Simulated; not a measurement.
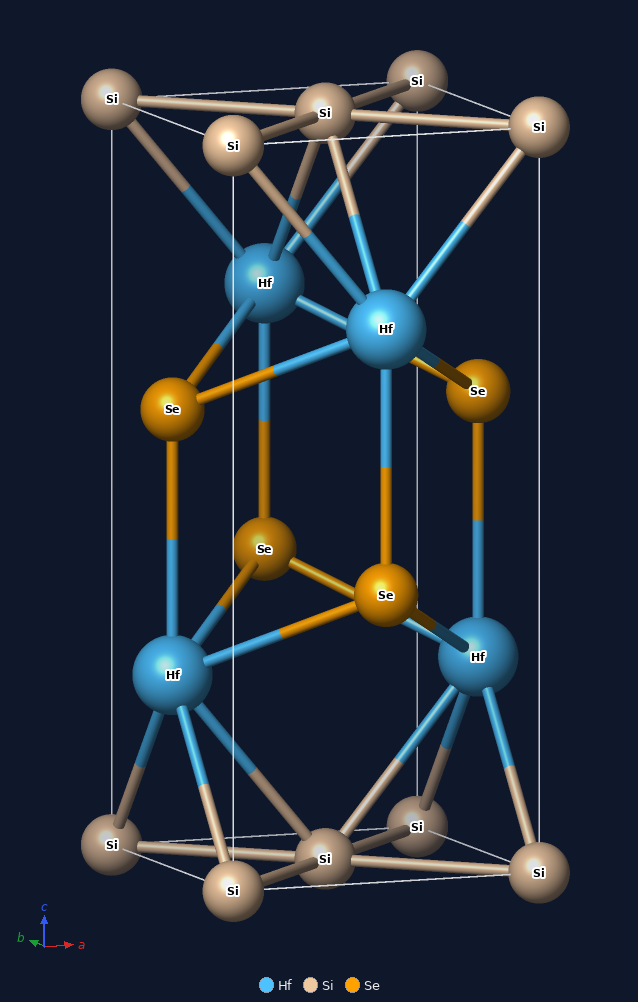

The image is a ball-and-stick drawing of a crystal, viewed slightly off an axis. The conventional unit cell is outlined; an atom on or near a face, edge or corner is repeated at each equivalent position.

Connected in the drawing: Hf–Se up to 3.47 Å, Hf–Si up to 3.53 Å, Si–Si up to 2.58 Å (cut-off distances).

Formula?

HfSiSe. The cell holds 2 Hf, 2 Si, 2 Se, counting shared atoms by their share.

What lattice type does the structure have?

Primitive tetragonal.

What is the Hermann-Mauguin symbol of the space group?

P4/nmm (No. 129), with Hf on 2c, Si on 2a and Se on 2c.

Which prototype does it follow?

PbFCl type.

Provenance: a structure as deposited in the Crystallography Open Database, scaled to 98.0 % of the listed volume; not relaxed. It was run through an electronic-structure code as a DFT input.

Timing: the run behind this (6 atoms in its input) took 80 s (wall time) on one thread (processor not recorded). The program was a development build.
